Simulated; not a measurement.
GaN

```
CELL_PARAMETERS angstrom
0.00000 -5.51329 0.00000
3.18310 0.00000 0.00000
0.00000 1.37832 10.36719
ATOMIC_POSITIONS crystal
Ga 0.20562 0.50000 0.15581
Ga 0.70562 0.00000 0.15581
Ga 0.33062 0.50000 0.65581
Ga 0.83062 0.00000 0.65581
Ga 0.05978 0.50000 0.90581
Ga 0.55978 0.00000 0.90581
Ga 0.43478 0.00000 0.40581
Ga 0.93478 0.50000 0.40581
N 0.37772 0.50000 0.84419
N 0.87772 0.00000 0.84419
N 0.25272 0.50000 0.34419
N 0.75272 0.00000 0.34419
N 0.35688 0.00000 0.09419
N 0.85688 0.50000 0.09419
N 0.48188 0.00000 0.59419
N 0.98188 0.50000 0.59419
```

Space group Cm; not relaxed (largest force 1.0 eV/Å).

Theory: DFT r2SCAN, scalar-relativistic, plane waves, PAW.

Question: What will maps of the valence pseudo-density and electron localisation function show?

Answer: Ga–N (1.95 Å): ρ at the midpoint is about 0.75 e/Å³; the ELF peaks at about 0.85 in the valence shell of N, 0.7 Å from its nucleus, and is about 0.50 at the midpoint.

Question: Metal or insulator at this level of theory?

Answer: It is gapped, with a Kohn–Sham gap of 1.7 eV on the k-point mesh, an upper bound to the gap of this method.

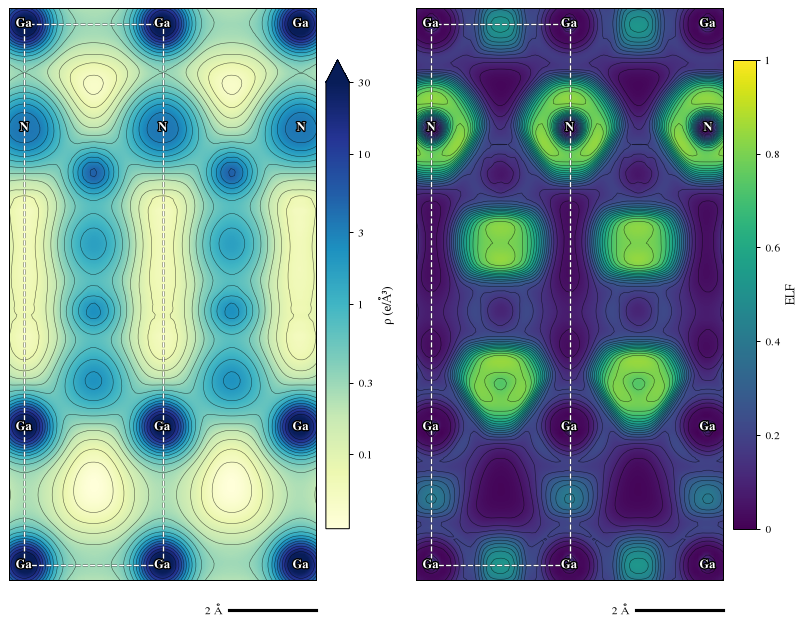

Computed valence pseudo-density and electron localisation function on the (101) plane of the conventional cell, in this order. Atoms just off the plane (Ga, 0.5 Å away and N, 0.5 Å away) can leave unmarked features too.

Core electrons are frozen (PAW), and the valence fields are smoothed inside the atomic spheres.

Time and hardware: the r2SCAN single point behind this (8 atoms in its input) took 30 s on 2 threads of virtual AMD Turin (Zen 5), with a peak memory of 0.75 GiB. Launch command: `dft run input.yaml --threads 2 --pin off --max-ram 5120MiB --backend cpu --events-out ev --progress --plain --runs-dir out`. The host was shared, and the program was a development build.
